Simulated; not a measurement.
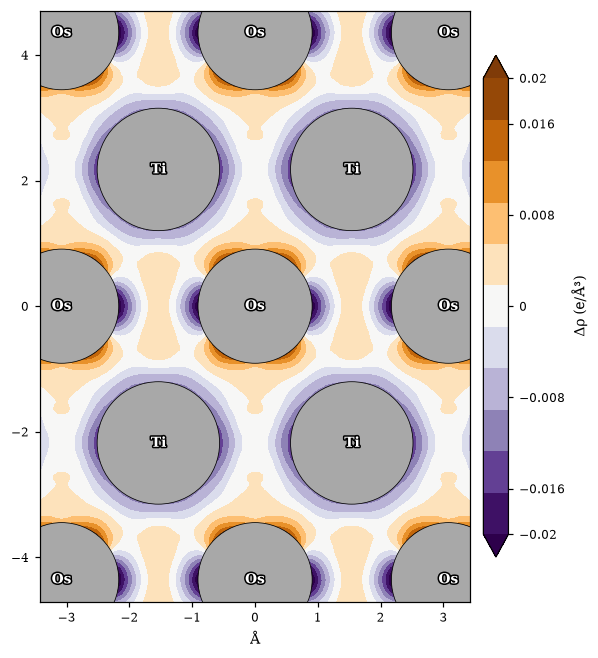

TiOs. Difference of the valence pseudo-densities of two functionals at the same geometry, on the (11̄0) plane of the calculation cell: one of PBEsol and r2SCAN less the other.

Space group Pm-3m.

Both computed with an electronic-structure code (plane waves, PAW), on the same k-point mesh. Grey discs cover the atomic cores.

```xyz
2
Lattice="3.0800 0.0000 0.0000 0.0000 3.0800 0.0000 0.0000 0.0000 3.0800" Properties=species:S:1:pos:R:3 pbc="T T T"
Os    0.0000    0.0000    0.0000
Ti    1.5400    1.5400    1.5400
```

Question: Which was subtracted from which, and what does the map show?

Answer: It is r2SCAN less PBEsol. Against PBEsol, r2SCAN gives less density around Ti (−0.007 e/Å³ on average at 1.1 Å from the nucleus).

Of two timed runs behind this (inputs of 2 atoms), the shorter took 0.96 s of wall time and the longer 1.8 s, on 2 threads of Arm Neoverse V1. The hosts were shared, so the times are rough. The program was a development build.
